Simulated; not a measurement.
Take the following structure.

```
Y Zn
1.0
     5.90731    0.00000    0.00000
     0.00000    5.90731    0.00000
     0.00000    0.00000    5.90731
Y Zn
4 4
Direct
  0.00000 0.00000 0.00000
  0.00000 0.50000 0.50000
  0.50000 0.00000 0.50000
  0.50000 0.50000 0.00000
  0.50000 0.00000 0.00000
  0.50000 0.50000 0.50000
  0.00000 0.00000 0.50000
  0.00000 0.50000 0.00000
```

Question: Give a crystallographic description of this input.

Answer: It has the composition YZn. Its lattice is face-centred cubic, its space group Fm-3m (No. 225). Its structure type: rock salt (NaCl type). One cell contains 4 Y, 4 Zn, 8 atoms in all. Each Y has six Zn in an octahedral arrangement at 2.95 Å. Zn bonds to six Y in an octahedral arrangement at 2.95 Å. The bonds build a three-dimensional framework.

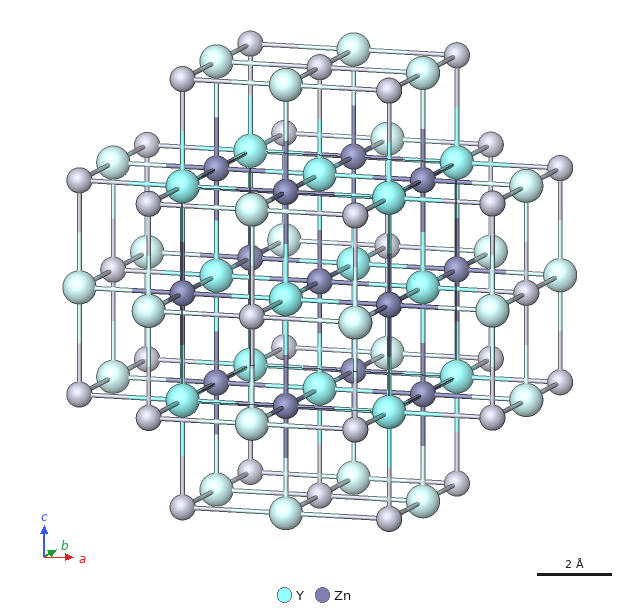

This ball-and-stick model is shown slightly off an axis. The parallelepiped is the conventional unit cell. Atoms of adjacent cells appear where they bond to atoms in the box, in fainter colours.

Origin of the cell: a structure listed in the Materials Project. The cell was then strained or its atoms displaced on purpose. It went into a calculation with the program.

The PBE single point behind this (2 atoms in its input) needed 8.4 s on one thread (processor not recorded). Command: `dft run input.yaml --threads 1 --pin off --max-ram 1331MiB --backend cpu --events-out ev --progress --plain --runs-dir out`. The program was a development build.
